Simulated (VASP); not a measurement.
# SrCd: 7 runs along one coordinate

System: SrCd (2 atoms in the cell).
Method: Kohn-Sham DFT of a periodic cell, PBE, VASP PAW PBE potentials, recommended, no spin polarisation (VASP 6.6.1).

The 7 runs differ only in the geometry, by an even scaling of the cell at fixed fractional positions. The structure derives from an entry of the Crystallography Open Database.

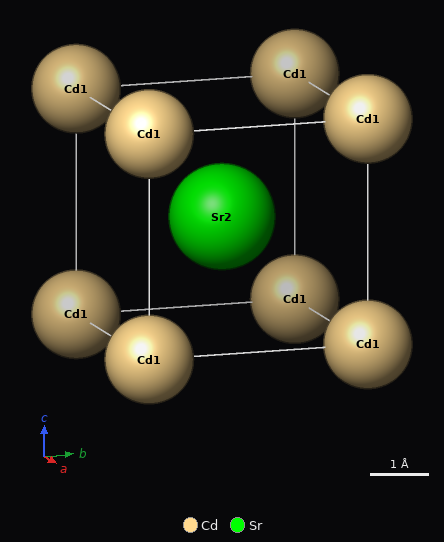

Figure 1. The structure of run 4 (spheres-only view of the cell of the calculation, seen slightly off an axis; atoms are numbered from 1 in the order of the input).

## INCAR of run 4
```
PREC = Accurate
ENCUT = 520
EDIFF = 1E-7
ISMEAR = -1
SIGMA = 0.05
LREAL = F
LASPH = T
NELM = 60
ALGO = Normal
ISIF = 2
LWAVE = F
LCHARG = F
GGA = PE
NBANDS = 18
```

## KPOINTS of run 4
```
Automatic mesh
0
Gamma
  7 7 7
```

## POSCAR of run 4
```
SrCd
1.0
    4.0030000000      0.0000000000      0.0000000000
    0.0000000000      4.0030000000      0.0000000000
    0.0000000000      0.0000000000      4.0030000000
Cd Sr
1 1
Direct
    0.0000000000      0.0000000000      0.0000000000
    0.5000000000      0.5000000000      0.5000000000
```

Command:
```bash
cat potpaw_PBE.64/Cd/POTCAR potpaw_PBE.64/Sr_sv/POTCAR > POTCAR
mpirun -np 1 vasp_std > vasp.out
```

Run 2 has the same physical settings and fractional positions; its lattice vectors (Å) are:
```
   3.948899    0.000000    0.000000
   0.000000    3.948899    0.000000
   0.000000    0.000000    3.948899
```

## Results, with one run withheld

| run | volume per atom (Å³) | free energy per atom, from the lowest run given (meV) | pressure (GPa) |
| --- | --- | --- | --- |
| 1 | 30.148 | 42.34 | 3.85 |
| 2 | 30.789 | ? | ? |
| 3 | 31.431 | 17.76 | 2.32 |
| 4 | 32.072 | 9.78 | 1.66 |
| 5 | 32.713 | 4.32 | 1.06 |
| 6 | 33.355 | 1.13 | 0.52 |
| 7 | 33.996 | 0.00 | 0.04 |

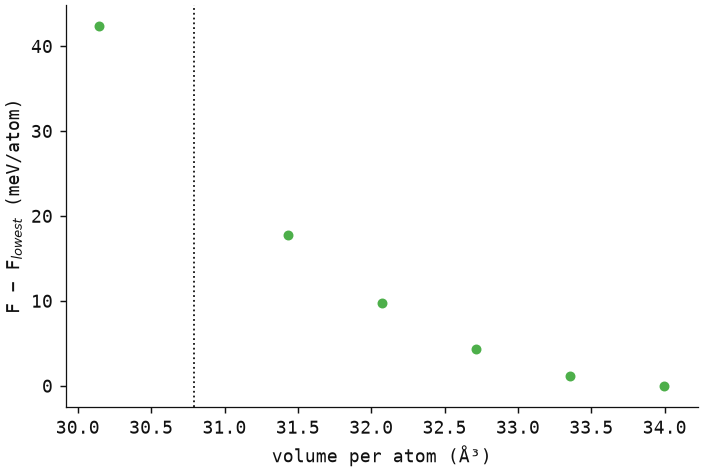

Figure 2. Free energy per atom of the runs given; the dotted line marks run 2.

Fit the runs given and predict run 2.

A cubic polynomial in V^(−2/3) (the Birch–Murnaghan form), fitted to the 6 runs given, misses them by under 0.01 meV per atom. With x = V^(−2/3) − 0.09871 Å⁻², it reads F = 8.0751 + 4594.3 x + 6.5523e+05 x² + 6.2557e+05 x³ (meV per atom). At run 2 it gives 28.52 meV per atom, and the run itself gives 28.52. The slope of the fit gives a pressure −dF/dV of 3.06 GPa there, and the run prints 3.05 GPa. The fit has no minimum inside this range.

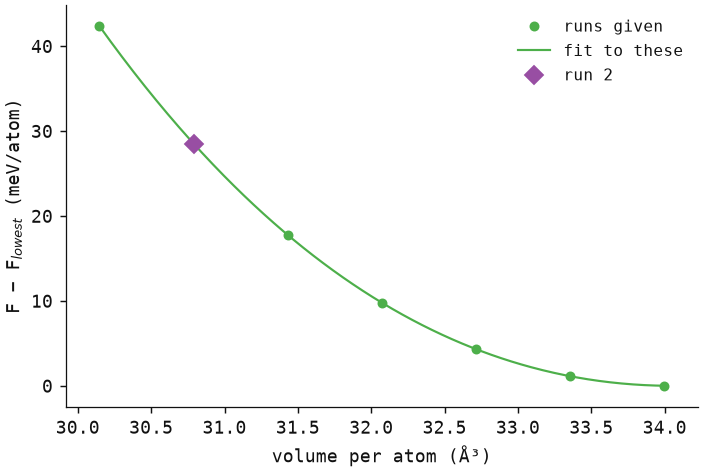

Figure 3. The fit and the withheld run.

## OSZICAR and lines of OUTCAR (run 2)
```
N       E                     dE             d eps       ncg     rms          rms(c)
DAV:   1     0.131090687393E+03    0.13109E+03   -0.11442E+04   736   0.113E+03
DAV:   2     0.344868500635E+01   -0.12764E+03   -0.12415E+03   776   0.281E+02
DAV:   3    -0.306307505564E+01   -0.65118E+01   -0.64322E+01  1200   0.535E+01
DAV:   4    -0.314089779910E+01   -0.77823E-01   -0.77703E-01   846   0.451E+00
DAV:   5    -0.314247390147E+01   -0.15761E-02   -0.15758E-02   976   0.429E-01    0.179E+01
DAV:   6    -0.300303025211E+01    0.13944E+00   -0.47306E-01   806   0.555E+00    0.960E+00
DAV:   7    -0.299845866678E+01    0.45716E-02   -0.48589E-02   808   0.162E+00    0.153E+00
DAV:   8    -0.299794947637E+01    0.50919E-03   -0.60340E-03   954   0.752E-01    0.223E-01
DAV:   9    -0.299798650487E+01   -0.37029E-04   -0.61893E-04  1002   0.164E-01    0.287E-02
DAV:  10    -0.299800627649E+01   -0.19772E-04   -0.42710E-05   992   0.353E-02    0.168E-02
DAV:  11    -0.299801721552E+01   -0.10939E-04   -0.75397E-06   850   0.183E-02    0.978E-03
DAV:  12    -0.299801677066E+01    0.44486E-06   -0.55060E-07   836   0.478E-03    0.173E-03
DAV:  13    -0.299801653730E+01    0.23336E-06   -0.56311E-08   522   0.140E-03    0.264E-03
DAV:  14    -0.299801657799E+01   -0.40687E-07   -0.16979E-08   422   0.679E-04
   1 F= -.29980166E+01 E0= -.29917017E+01  d E =-.126298E-01
[... from OUTCAR:]
  free energy    TOTEN  =        -2.99801658 eV
  energy without entropy =       -2.98538674  energy(sigma->0) =       -2.99170166
 E-fermi :   2.4664     XC(G=0):  -9.3158     alpha+bet : -7.8682
  free  energy   TOTEN  =        -2.9980165780 eV
  energy  without entropy=       -2.9853867436  energy(sigma->0) =       -2.99170166
```

Wall times with 2 atoms in the input: PBE single point, 16 s; PBE equation of state (6 runs), 17 to 19 s each. They ran on one MPI rank of Intel Xeon Platinum 8488C (Sapphire Rapids). Each time covers all that its run computed. The hosts were shared with other jobs, which can slow a run.
